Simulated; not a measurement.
```
Co Si
1.0
     4.97647    0.00000    0.00000
    -2.48824    4.30975    0.00000
     0.00000    0.00000    3.97279
Co Si
6 2
Cartesian
  0.0000 1.4435 2.9796
  1.2381 3.5880 2.9796
  -1.2381 3.5880 2.9796
  2.4882 2.8662 0.9932
  1.2501 0.7218 0.9932
  3.7264 0.7218 0.9932
  2.4883 1.4366 2.9796
  0.0000 2.8732 0.9932
```

Space group P6₃/mmc; a cell that goes back to a database of computed crystals (as listed there, or changed since), not necessarily the ambient phase; spin-polarised.

The calculation used DFT PBE, scalar-relativistic, plane waves, PAW.

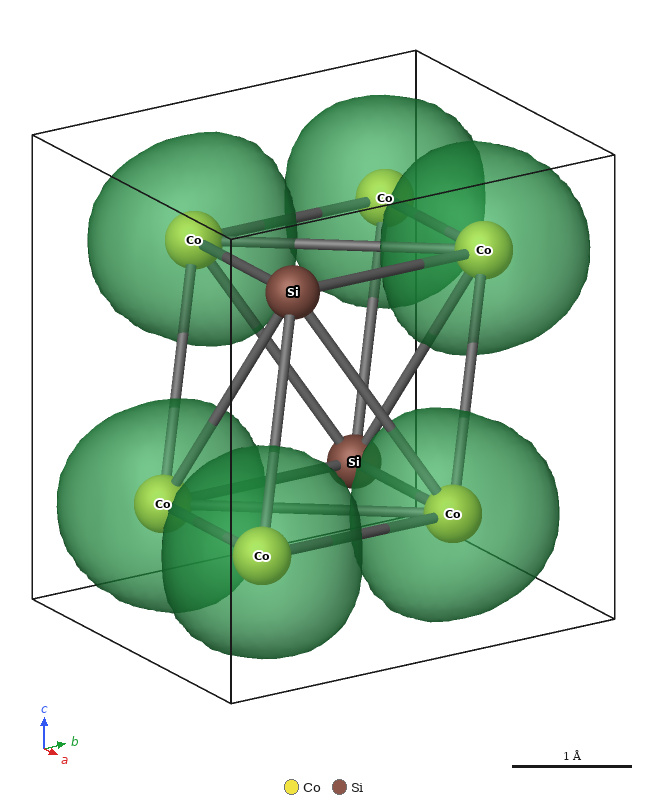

Co₃Si. Isosurface of the spin density (up minus down) at +0.04 e/Å³ (green), seen slightly off an axis. Sticks mark near contacts.

The density is the valence pseudo-density of a PAW calculation; it isn't the true density close to the nuclei.

Q: Describe the spin distribution.

A: The largest spin moments sit on Co: +1.0 μB (×6) in one cell of 8 atoms, with smaller moments on other sites: Si (up to −0.07 μB): parallel moments (a ferromagnetic arrangement) in this solution. The cell of the calculation (8 atoms) carries 5.7 μB of net spin moment.

Run time: a run of the PBE single point behind this (8 atoms in its input) needed 82 s on 2 threads of Intel Xeon at 2.7 GHz, with a peak memory of 1.2 GiB. Command: `dft run input.yaml --threads 2 --pin off --max-ram 5120MiB --backend cpu --events-out ev --progress --plain --runs-dir out`. The host was shared, so the time is rough. The program was a development build.
